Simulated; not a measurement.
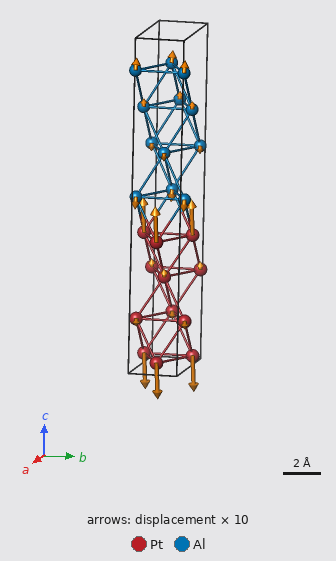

This is a relaxation of an interface cell of composition AlPt. The starting structure is drawn; orange arrows show the displacements (the part carried along by the change of the cell is left out), magnified 10 times.

The picture is a ball-and-stick view of the conventional cell (2 times the calculation's cell), seen slightly off an axis. Lengths and directions refer to the drawn axes.

Case: coherent stack.

These are results of DFT PBEsol, scalar-relativistic, plane waves, PAW, not measurements. (plane-wave cutoff 420 eV; k-point mesh 15 × 15 × 2; occupations gaussian; smearing width 0.1 eV; no spin polarisation; cell relaxed at fixed a, b, gamma; force threshold 0.02 eV/Å; at most 70 steps)

Which element moves most?

Platinum: up to 0.21 Å, against 0.07 Å for aluminium.

Describe the change and its energy.

The largest moves relative to the cell, 0.21 Å, are those of Pt atoms. By element the largest moves are Pt 0.21 Å, Al 0.07 Å. The drawn cell changes as follows: a unchanged at 4.799 Å, b unchanged at 2.770 Å, c 18.618 → 18.128 Å (−2.6 %), β 94.5° → 95.1°; the volume changes by −2.7 %. Some distances before and after: Al–Pt 2.827 → 2.543 Å, Pt–Pt 2.770 → 2.857 Å, Al–Al 2.884 → 2.831 Å, Al–Al 2.857 → 2.888 Å. The energy falls by 0.638 eV per cell of the calculation in 3 accepted moves (4 points after the start). The largest force component goes from 1.8 to 0.011 eV/Å. The pressure goes from −0.94 to 2.99 GPa. The SCF was repeated once at an unchanged geometry on a basis and grid sized afresh for the cell, which shifted the energy by 1.1 meV per cell of the calculation at most. The run took of the order of 3 core-minutes on a shared host.
